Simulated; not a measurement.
**Single-point calculation, with input and output: GeSe**

- system: GeSe (slab, 8 atoms in the cell)
- method: DFT PBE+D3(BJ), scalar-relativistic, plane waves, PAW, PAW set soft_1, no spin polarisation

The structure derives from an entry of the Crystallography Open Database. Figures and captions count atoms from 1; the log counts them from 0 in places.

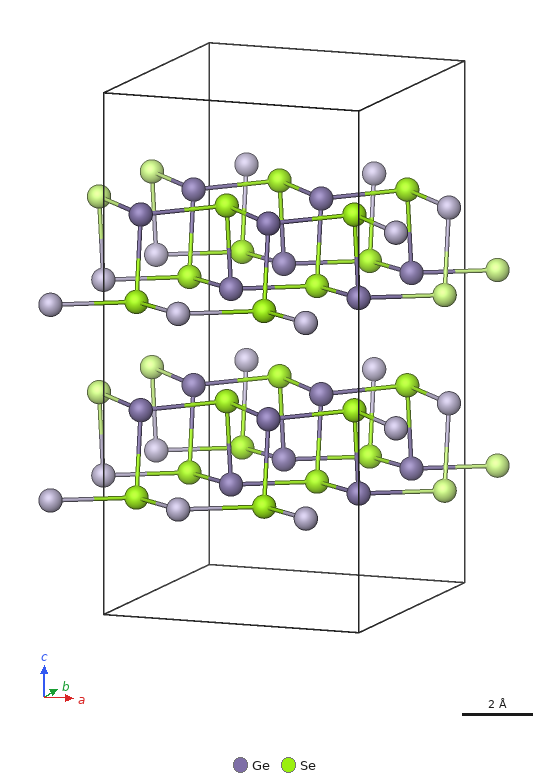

**Figure 1.** The structure as given in the input (ball-and-stick view of the 2 × 2 repeat of the cell, with the vacuum cut short, seen slightly off an axis; neighbours outside the cell are drawn fainter). An atom can appear more than once, as a periodic image.

### The input
```yaml
crystal:
  lattice:
    - [3.9628573026, 0.0, 0.0]
    - [0.0, 4.2334888203, 0.0]
    - [0.0, 0.0, 22.7020382474]
  atoms:
    - { symbol: Ge, position: [0.75, 0.5989648969, 0.2021365096] }
    - { symbol: Se, position: [0.25, 0.0174857355, 0.1982200872] }
    - { symbol: Se, position: [0.75, 0.5174857355, 0.3127921399] }
    - { symbol: Ge, position: [0.25, 0.0989648969, 0.3088757175] }
    - { symbol: Ge, position: [1.75, 1.5989648969, 0.4559031124] }
    - { symbol: Se, position: [1.25, 1.0174857355, 0.45198669] }
    - { symbol: Se, position: [1.75, 1.5174857355, 0.5665587428] }
    - { symbol: Ge, position: [1.25, 1.0989648969, 0.5626423203] }
basis:
  ecutwfc: 420
kpoints:
  mp_grid: { grid: [7, 6, 1] }
hamiltonian:
  xc: pbe
  pseudopotentials: { kind: paw, paw: { folder: soft_1 } }
  dispersion: d3bj
scf:
  occupations: { method: gaussian, width: 0.05 }
output:
  forces: true
  eigenvalues: true
  write_density: true
  write_potential: true
  elf: true
  volumetric_format: npy
efield:
  axis: 3
  dipole_correction: true
  ramp_width: 0.04
```

Launched with:
```bash
dft run input.yaml --threads 2 --pin off --max-ram 6144MiB --backend cpu --events-out ev --progress --plain --runs-dir out
```

### The program's output
```
Engine: dft, aarch64-unknown-linux-gnu
Pseudopotentials: kind: paw
Pseudopotential: Ge, paw, valence charge 14, recommended cutoff 420 eV (normal), [file]
Pseudopotential: Se, paw, valence charge 16, recommended cutoff 420 eV (normal), [file]
Functional definition: PBE
  parameter kappa = 0.804
  parameter beta = 0.06672455060314922
  exchange = pbe_x(kappa = kappa, mu = beta*pi^2/3)
  correlation = pbe_c(beta = beta)
Crystal: 8 atoms, lattice volume = 380.866 Å³
Basis set: ecut = 420 eV, 7421 PW (Γ), exchange–correlation on 54×60×320 points (8 copies of the dense FFT grid, shifted against one another)
Bands: 72, of which v1, the nominal top of the filled ones, is band 60 counted from 1 (59 counted from 0)
Symmetry: 2 space group operations
k-points: 16 of 42 (time reversal used)
Non-local potential: Ge, projectors of the file, l = 0: 2, l = 1: 2, l = 2: 3, l = 3: 1
Non-local potential: Se, projectors of the file, l = 0: 2, l = 1: 2, l = 2: 3, l = 3: 1
PAW form: soft (Blöchl's): semilocal exchange-correlation on the pseudo side does not see the compensation charge
PAW one-centre angular grid: Ge, 590 points (default); XC on 64 Gauss nodes
PAW one-centre angular grid: Se, 590 points (default); XC on 64 Gauss nodes
Initial density: superposition of atomic densities (neutral atoms: chi_scale 0, normalization atom)
Initial wavefunctions: pseudopotential atomic-orbital guess
Functional: x = pbe(κ = 0.804, μ = 0.2195149727645171), c = pbe(β = 0.06672455060314922)
iter 1 solved again at ethr=1.45e-3 eV; its pass at ethr=3.10e-3 eV (dr2=1.74e0 eV) is discarded
SCF iter   1: F=—  HF=-39060.694784 eV  |F-HF|=—  |Δ(HF+E_count)|=         —  Δρ=1.74e-2  dr2=1.74e0  ethr=1.45e-3  p=-0.000 e·Å  D=-5.38e-6 V/Å  ΔV_dip=0.00 eV  dr2_dipole=7.98e-10  V_vac-E_F(+/−)=5.19/5.19 eV  ⟨swp⟩=1.1  Hψ=5645  notcnv=0
efield: sawtooth ramp at fractional position 0.8624 (placed from the atoms, in the widest stretch of the axis that holds none; the zero of the levels goes with the place), width 0.0400; the density the first Hamiltonian is built on has a dipole p = -0.000 e·Å; the dipole correction subtracts the counter field D = -5.38e-6 V/Å, which shifts the + side's vacuum level by +0.00 eV against the − side's; the planar-averaged density in the ramp window peaks in size at 6.7e-6 e/Å³
preconditioner: auto → Resta (q_TF=auto, 2.251 Å⁻¹)  ε∞=2.7  [insulator: Δε(μ)=1.297 eV  Ē_g=9.198 eV  σ=0.050 eV  W_gap=1.00  n_scr=84 (ndim 8)  ℏωp=12.0 eV  f_vac=0.479  D(μ)=0.00/eV (n_scr^D=0)  ε∞_Penn≈2.7  vacuum switching on, ρ_ref=6.1e-3 e/Å³]
SCF iter   2: F=—  HF=-39060.307104 eV  |F-HF|=—  |Δ(HF+E_count)|=   3.88e-1  Δρ=8.20e-3  dr2=2.27e-1  ethr=1.45e-3  p=-0.000 e·Å  D=-9.36e-6 V/Å  ΔV_dip=0.00 eV  dr2_dipole=5.86e-9  V_vac-E_F(+/−)=4.73/4.73 eV  ⟨swp⟩=3.1  Hψ=1635  notcnv=0
SCF iter   3: F=—  HF=-39060.293970 eV  |F-HF|=—  |Δ(HF+E_count)|=   1.31e-2  Δρ=3.19e-3  dr2=4.67e-2  ethr=1.90e-4  p=-0.000 e·Å  D=-6.54e-6 V/Å  ΔV_dip=0.00 eV  dr2_dipole=1.73e-11  V_vac-E_F(+/−)=4.48/4.48 eV  ⟨swp⟩=2.1  Hψ=2235  notcnv=0  defer=97
SCF iter   4: F=—  HF=-39060.298814 eV  |F-HF|=—  |Δ(HF+E_count)|=   4.84e-3  Δρ=1.20e-3  dr2=3.34e-2  ethr=3.89e-5  p=-0.000 e·Å  D=-1.25e-5 V/Å  ΔV_dip=0.00 eV  dr2_dipole=1.13e-8  V_vac-E_F(+/−)=4.21/4.21 eV  ⟨swp⟩=2.1  Hψ=2108  notcnv=0  defer=97
SCF iter   5: F=—  HF=-39060.297206 eV  |F-HF|=—  |Δ(HF+E_count)|=   1.61e-3  Δρ=5.34e-4  dr2=6.06e-3  ethr=2.78e-5  p=0.000 e·Å  D=2.05e-6 V/Å  ΔV_dip=-0.00 eV  dr2_dipole=5.99e-9  V_vac-E_F(+/−)=4.25/4.25 eV  ⟨swp⟩=2.0  Hψ=1300  notcnv=0  defer=97
SCF iter   6: F=—  HF=-39060.297057 eV  |F-HF|=—  |Δ(HF+E_count)|=   1.49e-4  Δρ=2.06e-4  dr2=3.23e-4  ethr=5.05e-6  p=-0.000 e·Å  D=-8.11e-6 V/Å  ΔV_dip=0.00 eV  dr2_dipole=3.48e-9  V_vac-E_F(+/−)=4.20/4.20 eV  ⟨swp⟩=2.0  Hψ=1176  notcnv=0  defer=97
SCF iter   7: F=—  HF=-39060.297210 eV  |F-HF|=—  |Δ(HF+E_count)|=   1.53e-4  Δρ=5.14e-5  dr2=1.38e-5  ethr=2.69e-7  p=0.000 e·Å  D=2.70e-5 V/Å  ΔV_dip=-0.00 eV  dr2_dipole=1.71e-7  V_vac-E_F(+/−)=4.18/4.18 eV  ⟨swp⟩=2.0  Hψ=1319  notcnv=0  defer=97
SCF iter   8: F=—  HF=-39060.297212 eV  |F-HF|=—  |Δ(HF+E_count)|=   2.48e-6  Δρ=1.72e-5  dr2=1.60e-6  ethr=1.15e-8  p=-0.000 e·Å  D=-6.19e-5 V/Å  ΔV_dip=0.00 eV  dr2_dipole=5.98e-7  V_vac-E_F(+/−)=4.18/4.18 eV  ⟨swp⟩=2.0  Hψ=1952  notcnv=0  defer=97
SCF iter   9: F=—  HF=-39060.297214 eV  |F-HF|=—  |Δ(HF+E_count)|=   1.70e-6  Δρ=1.10e-5  dr2=5.10e-6  ethr=1.33e-9  p=0.000 e·Å  D=1.44e-4 V/Å  ΔV_dip=-0.00 eV  dr2_dipole=3.84e-6  V_vac-E_F(+/−)=4.17/4.18 eV  ⟨swp⟩=2.0  Hψ=1855  notcnv=0  defer=97  recentre
SCF iter  10: F=—  HF=-39060.297213 eV  |F-HF|=—  |Δ(HF+E_count)|=   6.90e-7  Δρ=6.59e-6  dr2=2.52e-7  ethr=1.33e-9  p=-0.000 e·Å  D=-2.89e-5 V/Å  ΔV_dip=0.00 eV  dr2_dipole=1.16e-7  V_vac-E_F(+/−)=4.18/4.18 eV  ⟨swp⟩=2.0  Hψ=1235  notcnv=0  defer=97
SCF iter  11: F=-39060.297214 eV  HF=-39060.297214 eV  |F-HF|=9.58e-9  |Δ(HF+E_count)|=   1.83e-7  Δρ=1.12e-6  dr2=4.78e-9  ethr=8.33e-11  p=-0.000 e·Å  D=-3.78e-6 V/Å  ΔV_dip=0.00 eV  dr2_dipole=1.30e-10  V_vac-E_F(+/−)=4.18/4.18 eV  ⟨swp⟩=15.6  Hψ=8113  notcnv=0
WARN: dispersion: an atom stands within reach of a switch of its C6 between two reference coordination numbers of its element: through that C6 alone, e_disp changes by 0.025 eV or more while the distances to its neighbours run over a stretch of 0.05 Å that contains this geometry (sites counted from 0 in the run's list of atoms or, in a supercell that it derives, in that cell's: here a list of 8) — site 3 (Ge): coordination number 3.359 (about 3.10 to 3.62 with every neighbour 0.05 Å farther or nearer), switch near 3.408 between the references 2.919 (weight 0.59) and 3.897 (weight 0.41), e_disp changing by some 0.03 eV; site 4 (Ge): coordination number 3.359 (about 3.10 to 3.62 with every neighbour 0.05 Å farther or nearer), switch near 3.408 between the references 2.919 (weight 0.59) and 3.897 (weight 0.41), e_disp changing by some 0.03 eV; some 0.07 eV in sum. This is how the published method behaves, and the energy and the forces stay consistent. Where you compare this geometry's total energy with another's, compare their components.e_disp too, and, where the geometries are yours to choose, keep both on one side of the switch, which a site's coordination number tells: a relaxation that ends in reach of it can search the other side under relax.adjacent_minimum: search, except where no move that the cell, the constraints and the symmetry allow carries the atom there
SCF 1 converged in 11 iterations: F = -39060.297214 eV  dr2 = 4.78e-9
  greatest PAW one-centre occupation: 1.000 electrons in one spin orbital (limit 2), on the Se atom at site 5 (counted from 0), in its partial waves of l = 2
```

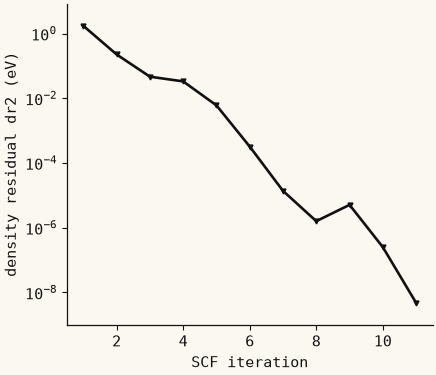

**Figure 2.** Convergence of the self-consistent field: density residual dr2 against the SCF iteration. The residual comes down, with one marked jump up, by a factor of about 3, at step 9.

```
SCF converged after 11 iterations
Free energy (F): -39060.297214 eV
Harris-Foulkes:  -39060.297214 eV  (|F-HF|=9.58e-9)
Internal energy: -39060.297214 eV  (E = F + TS)
E sigma→0 (E₀):  -39060.297214 eV
Fermi energy:    2.114353 eV
Dipole field:    D = 0.000007 V/Å  (p = 0.000015 e·Å, saw-weighted, corrected)
Work function:   Φ+ = 4.1756 eV   Φ− = 4.1758 eV
Levels:          The Fermi level and band energies are counted from a zero that moves with the ramp; work functions are not
--- Per-component energies (eV) ---
  E_band       = -2909.800475
  E_kinetic    = 804.486376
  E_local      = -97782.094238  (includes V_loc(G=0)·N_el)
  E_nonlocal   = -568.049224
  E_hartree    = 48563.353443
  E_xc         = -627.801957
  E_vxc        = -621.198219  (∫ρ·V_xc dr)
  E_paw        = -16546.086370  (= ΣΔE_a)
  E_vpaw       = -1869.655866  (= ΣTr[D̂ρ^β])
  E_aug_tail   = -0.001489  (compensation charges beyond the density's cutoff)
  E_efield     = 0.000000  (sawtooth field / dipole correction)
  E_vefield    = 0.000000  (∫n·V_field dr)
  E_ewald      = 27098.184267
  E_disp       = -2.288023  (pairwise vdW)
  E_smearing   = -0.000000  (= −TS)
  E_closure    = -0.000000  (closes the sum)
  Σ components = -39060.297214   (vs F -39060.297214, Δ=0.00e0)
--- Forces (eV/Å), atoms counted from 1 ---
  atom   1  Ge     0.00000000     0.08032592    -0.13208619
  atom   2  Se     0.00000000    -0.07574901    -0.24106564
  atom   3  Se     0.00000000     0.03348808     0.09756733
  atom   4  Ge     0.00000000    -0.03806815     0.19008648
  atom   5  Ge     0.00000000    -0.03806722    -0.19007096
  atom   6  Se     0.00000000     0.03348610    -0.09757931
  atom   7  Se     0.00000000    -0.07574736     0.24105417
  atom   8  Ge     0.00000000     0.08032557     0.13209417
  max |Σ_I F_I| component: 6.08e-6 eV/Å
--- Band table (eV; the first three rows and the last of 16) ---
  k-point 0: bands = ["-45.9712", "-45.9711", "-45.9708", "-45.9707", "-45.9570", "-45.9570", "-45.9523", "-45.9522", "-45.9477", "-45.9476", "-45.8297", "-45.8297", "-45.8287", "-45.8287", "-45.8025", "-45.8025", "-45.8012", "-45.8012", "-45.7923", "-45.7923", "-22.8900", "-22.8899", "-22.8886", "-22.8886", "-22.8831", "-22.8830", "-22.8825", "-22.8822", "-22.8720", "-22.8718", "-22.8611", "-22.8606", "-22.8592", "-22.8591", "-22.8532", "-22.8529", "-22.8529", "-22.8524", "-22.8460", "-22.8451", "-12.5689", "-12.4205", "-11.2125", "-11.0278", "-5.7327", "-5.6190", "-4.4573", "-4.1564", "-2.7463", "-2.0459", "-1.7677", "-1.7011", "-1.5945", "-1.5348", "-0.3199", "-0.2382", "-0.2290", "-0.0983", "0.5957", "1.1225", "3.2242", "4.2163", "4.4009", "4.5747", "5.1496", "5.2411", "5.7649", "5.8514", "5.9752", "6.3318", "6.5161", "6.9531"]
  k-point 1: bands = ["-45.9712", "-45.9711", "-45.9708", "-45.9707", "-45.9570", "-45.9570", "-45.9523", "-45.9522", "-45.9477", "-45.9476", "-45.8297", "-45.8297", "-45.8287", "-45.8287", "-45.8025", "-45.8025", "-45.8012", "-45.8012", "-45.7923", "-45.7923", "-22.8896", "-22.8895", "-22.8889", "-22.8888", "-22.8836", "-22.8836", "-22.8826", "-22.8823", "-22.8709", "-22.8706", "-22.8610", "-22.8606", "-22.8589", "-22.8588", "-22.8531", "-22.8529", "-22.8528", "-22.8527", "-22.8464", "-22.8456", "-12.4285", "-12.2866", "-11.1877", "-11.0361", "-6.1341", "-6.0020", "-4.9822", "-4.6106", "-2.7637", "-1.8102", "-1.5155", "-1.3545", "-1.3142", "-1.2595", "-0.2153", "-0.0196", "0.1691", "0.4171", "0.5015", "1.0511", "3.1725", "4.3200", "4.4775", "4.4822", "4.7307", "4.7852", "4.9676", "5.0265", "6.0603", "6.1038", "6.1930", "6.3749"]
  k-point 2: bands = ["-45.9711", "-45.9711", "-45.9708", "-45.9707", "-45.9569", "-45.9569", "-45.9523", "-45.9522", "-45.9477", "-45.9476", "-45.8297", "-45.8297", "-45.8286", "-45.8286", "-45.8025", "-45.8025", "-45.8012", "-45.8012", "-45.7923", "-45.7923", "-22.8894", "-22.8894", "-22.8886", "-22.8886", "-22.8848", "-22.8847", "-22.8828", "-22.8826", "-22.8683", "-22.8681", "-22.8611", "-22.8608", "-22.8583", "-22.8582", "-22.8535", "-22.8532", "-22.8524", "-22.8523", "-22.8473", "-22.8468", "-12.0451", "-11.9289", "-11.2151", "-11.1595", "-6.6880", "-6.4775", "-5.9541", "-5.5838", "-2.3747", "-1.3311", "-1.0019", "-0.8868", "-0.8644", "-0.5249", "-0.0561", "0.0366", "0.1194", "0.7428", "1.4522", "1.5524", "3.0800", "3.1033", "3.3973", "3.9198", "3.9646", "4.3054", "4.4492", "4.7054", "4.8537", "4.9744", "5.1802", "6.6495"]
  k-point 15: bands = ["-45.9709", "-45.9709", "-45.9708", "-45.9708", "-45.9569", "-45.9569", "-45.9523", "-45.9523", "-45.9476", "-45.9475", "-45.8298", "-45.8298", "-45.8284", "-45.8284", "-45.8024", "-45.8024", "-45.8013", "-45.8013", "-45.7922", "-45.7922", "-22.8945", "-22.8944", "-22.8909", "-22.8909", "-22.8827", "-22.8827", "-22.8779", "-22.8779", "-22.8664", "-22.8664", "-22.8631", "-22.8631", "-22.8576", "-22.8576", "-22.8563", "-22.8563", "-22.8492", "-22.8491", "-22.8456", "-22.8456", "-11.1428", "-11.1428", "-10.9886", "-10.9886", "-6.0949", "-6.0949", "-5.8539", "-5.8539", "-3.3585", "-3.3585", "-3.2962", "-3.2962", "-2.0770", "-2.0770", "-1.8201", "-1.8201", "-0.7483", "-0.7483", "0.3185", "0.3185", "4.5291", "4.5291", "5.1679", "5.1679", "6.7483", "6.7483", "6.8835", "6.8835", "7.1575", "7.1575", "7.2490", "7.2490"]
```

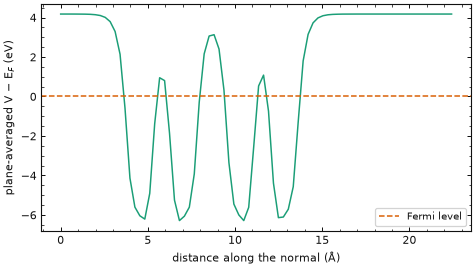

**Figure 3.** Plane average of the electrostatic potential energy of an electron across the cell, from the Fermi level. The vacuum level lies 4.18 eV above the Fermi level.

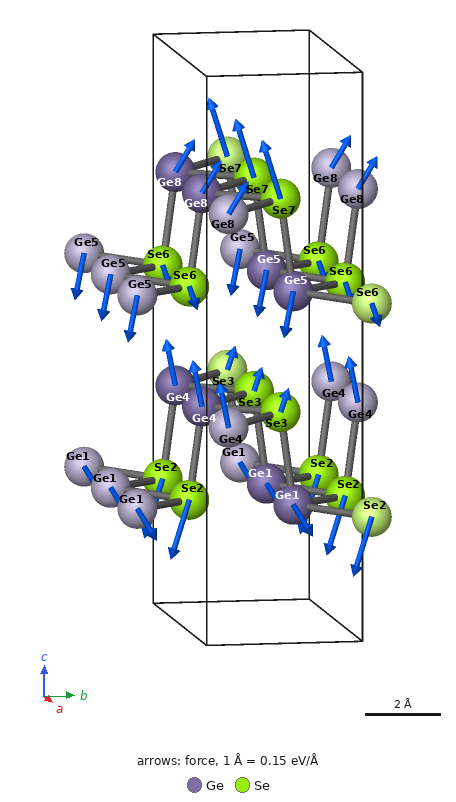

**Figure 4.** Forces on the atoms as blue arrows (ball-and-stick view of the 2 × 1 repeat of the cell, with the vacuum cut short, seen slightly off an axis; neighbours outside the cell are drawn fainter; atoms are numbered from 1 in the order of the input). The largest act on Se2, Se7 (0.25 eV/Å); Ge4, Ge5 (0.19 eV/Å); Ge1, Ge8 (0.15 eV/Å); Se3, Se6 (0.10 eV/Å). The geometry is not a stationary point of this energy.

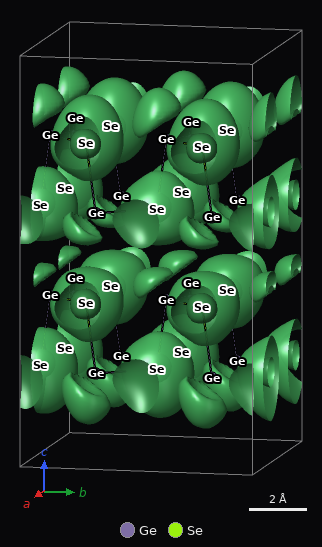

**Figure 5.** Isosurface of the electron localisation function at 0.6 (green), seen slightly off an axis. Core shells and regions of very low density are left out. Sticks mark near contacts. Values along the shortest contacts: Ge–Se (2.54 Å): the ELF is about 0.70 at the midpoint. Ge–Se (2.66 Å): the ELF is about 0.60 at the midpoint. Core electrons are frozen (PAW), so the fields are smoothed inside the atomic spheres.

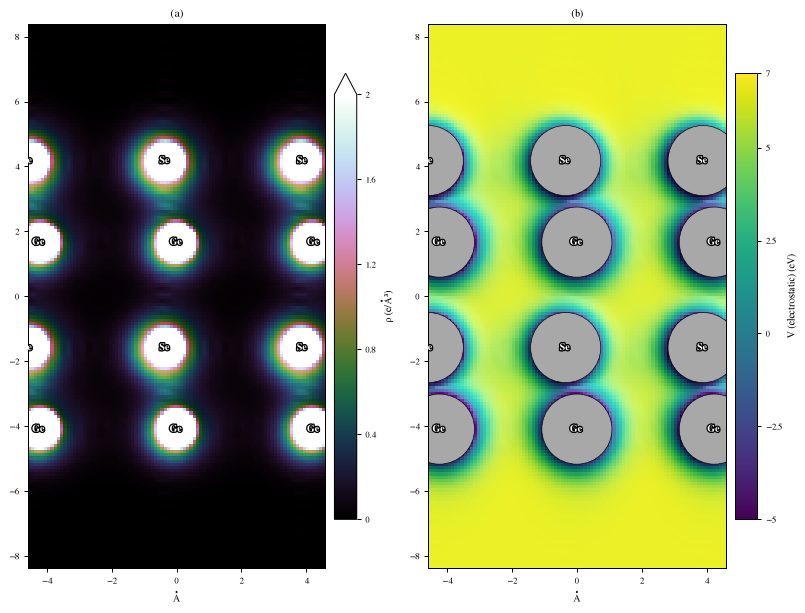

**Figure 6.** (a) valence electron density; (b) electrostatic potential energy of an electron on the (100) plane of the calculation cell, a cut from vacuum to vacuum. Grey discs, where drawn, cover atomic cores. Atoms in the plane: Ge and Se. Ge–Se (2.54 Å): the density is about 0.47 e/Å³ at the midpoint. The density dies away to nearly zero in the vacuum.

### Summary

| quantity | value |
| --- | --- |
| outcome | converged |
| electrons treated | 120 |
| free energy | −39060.2972 eV |
| work function, top face | 4.18 eV |
| work function, bottom face | 4.18 eV |
| Fermi energy | 2.114 eV |
| gap on the k-point mesh | 1.12 eV |
| work function (upper face) | 4.18 eV |
| largest force (length of the vector) | 0.253 eV/Å |
| hardware | 2 threads of Arm Neoverse N1, 98 GiB of memory available, shared host |
| wall time | 62 s (CPU time 2 min) |
| peak memory | 0.76 GiB |
